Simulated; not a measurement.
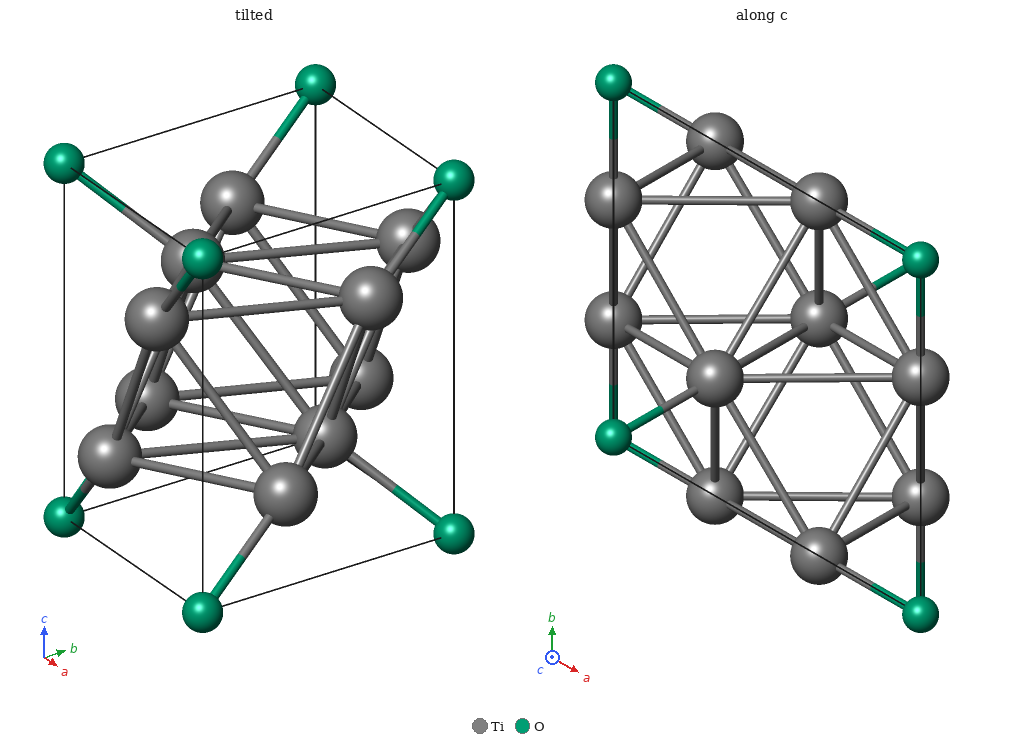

Ball-and-stick representation of a periodic structure, projected slightly off an axis and along the c axis. The parallelepiped is the conventional unit cell. Cell: a = 5.10 Å, b = 5.10 Å, c = 4.73 Å, α = 90.00°, β = 90.00°, γ = 120.00°.

The structure comes from a structure as deposited in the Crystallography Open Database. Earlier steps of the study, as a rule a relaxation of our own, may have changed the cell and positions, so they can lie some per cent off the listed ones. The program was used for an electronic-structure calculation on it.

> Caption:

Formula: Ti$_{6}$O. It is primitive hexagonal, space group P-31m (No. 162). With Z = 1, the cell contains 6 Ti, 1 O. The coordination, counted out to bonding distance, is Ti 13 and O 6.

Theory: DFT r2SCAN, scalar-relativistic, plane waves, PAW. Numerical settings: plane waves to 500 eV, k-grid 12×12×8, Gaussian smearing of 0.1 eV, no spin polarisation.

> Is it conducting or gapped at this level?

No gap: in this calculation bands cross the Fermi level.

> List the Bader charges.

Ti +0.25 e; O -1.50 e.

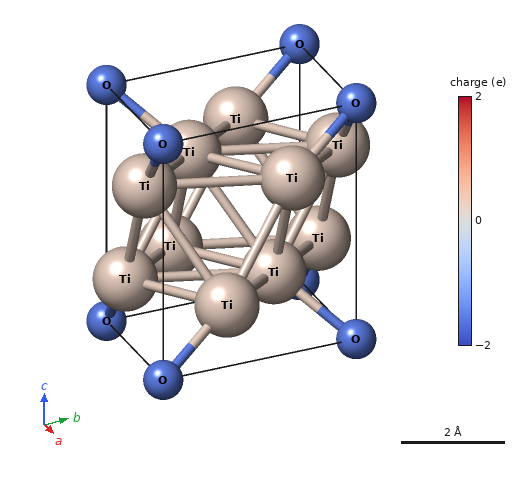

The atoms coloured by those charges. The run's cell of 7 atoms is drawn.

> Do the forces and the stress vanish for this geometry?

Yes. All forces vanish to within 0.01 eV/Å. The pressure is 0.0 GPa, close to zero.

Run time: the r2SCAN single point behind this (7 atoms in its input) needed 6.1 min (wall time) on 2 threads of Intel Xeon at 2.5 GHz (Skylake/Cascade Lake), with a peak memory of 1.9 GiB. Launch command: `dft run input.yaml --threads 2 --pin off --max-ram 5120MiB --backend cpu --events-out ev --progress --plain --runs-dir out`. The host was shared with other jobs. The program was a development build.
